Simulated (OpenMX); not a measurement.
**A series of single points on BePd**

System: BePd (Pm-3m, 2 atoms in the cell).
Method: Kohn-Sham DFT of a periodic cell, PBE, OpenMX 2013 PBE set, no spin polarisation (OpenMX 3.8.5).

The 7 runs differ only in the geometry, by an even scaling of the cell at fixed fractional positions. The structure derives from an entry of the Crystallography Open Database.

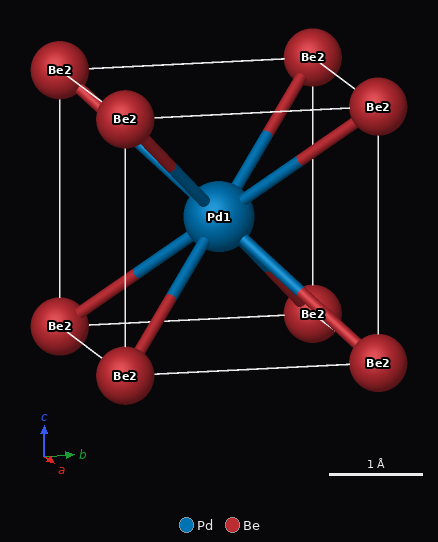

Figure 1. The structure of run 4 (ball-and-stick view of the cell of the calculation, seen slightly off an axis; atoms are numbered from 1 in the order of the input). An atom can appear more than once, as a periodic image.

**Input of run 4**
```
System.CurrrentDirectory             ./
System.Name                          BePd
DATA.PATH                            ./DFT_DATA13
level.of.stdout                      1
level.of.fileout                     0
Species.Number                       2
<Definition.of.Atomic.Species
  Pd  Pd7.0-s3p2d2           Pd_PBE13
  Be  Be7.0-s2p2             Be_PBE13
Definition.of.Atomic.Species>

Atoms.Number                         2
Atoms.SpeciesAndCoordinates.Unit     FRAC
<Atoms.SpeciesAndCoordinates
    1  Pd    0.5000000000    0.5000000000    0.5000000000   8.000  8.000
    2  Be    0.0000000000    0.0000000000    0.0000000000   1.000  1.000
Atoms.SpeciesAndCoordinates>

Atoms.UnitVectors.Unit               Ang
<Atoms.UnitVectors
     2.8130000000    0.0000000000    0.0000000000
     0.0000000000    2.8130000000    0.0000000000
     0.0000000000    0.0000000000    2.8130000000
Atoms.UnitVectors>

scf.XcType                           GGA-PBE
scf.SpinPolarization                 off
scf.ElectronicTemperature            580.226
scf.energycutoff                     400.0
scf.maxIter                          100
scf.EigenvalueSolver                 band
scf.Kgrid                            9 9 9
scf.Mixing.Type                      rmm-diisk
scf.Init.Mixing.Weight               0.05
scf.Min.Mixing.Weight                0.001
scf.Max.Mixing.Weight                0.3
scf.Mixing.History                   25
scf.Mixing.StartPulay                8
scf.criterion                        1.0e-8
scf.stress.tensor                    on
MD.Type                              nomd
```

Command:
```bash
openmx BePd.dat -nt 1 > BePd.std
```

Run 2 has the same physical settings and fractional positions; its lattice vectors (Å) are:
```
   2.774982    0.000000    0.000000
   0.000000    2.774982    0.000000
   0.000000    0.000000    2.774982
```

**Results, with one run withheld**

| run | volume per atom (Å³) | free energy per atom, from the lowest run given (meV) |
| --- | --- | --- |
| 1 | 10.462 | 55.54 |
| 2 | 10.684 | ? |
| 3 | 10.907 | 15.25 |
| 4 | 11.130 | 4.85 |
| 5 | 11.352 | 0.02 |
| 6 | 11.575 | 0.00 |
| 7 | 11.797 | 4.53 |

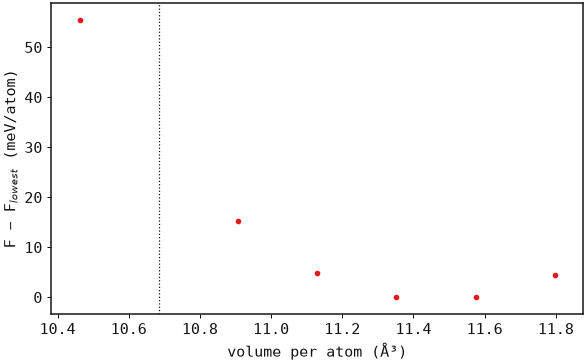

Figure 2. Free energy per atom of the runs given; the dotted line marks run 2.

Fit the runs given and predict run 2.

A cubic polynomial in V^(−2/3) (the Birch–Murnaghan form), fitted to the 6 runs given, misses them by at most 0.05 meV per atom. With x = V^(−2/3) − 0.19989 Å⁻², it reads F = 3.0192 + 2289.3 x + 3.6781e+05 x² + 8.5385e+05 x³ (meV per atom). At run 2 it gives 31.95 meV per atom, and the run itself gives 32.01. The fit has its minimum at 11.459 Å³ per atom, where V d²F/dV² gives 173 GPa: the bulk modulus at this level, since symmetry fixes the shape and the positions.

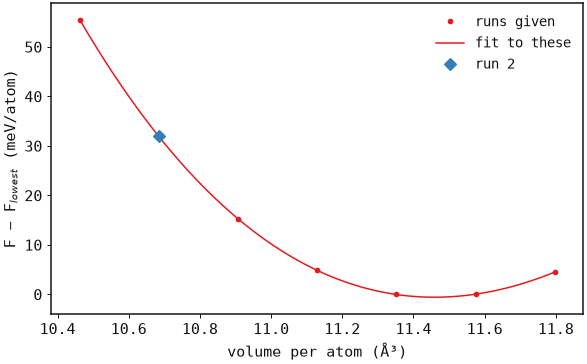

Figure 3. The fit and the withheld run.

**Some lines of the output (run 2)**
```
[...]
  Cell_Volume =    144.203877017906 (Bohr^3)
        Total energy (Hartree) at MD = 1
   kloop=0
   kloop=1
   kloop=364
```

Notes: With a small basis of atomic orbitals these values can differ much from converged plane-wave results.

Time and hardware: 7 timed runs behind this (PBE single point; inputs of 2 atoms) took 1.8 to 2.8 min of wall time each (median 2.1 min), on one thread of Intel Xeon 6975P-C (Granite Rapids). The hosts were shared, so the times are rough.
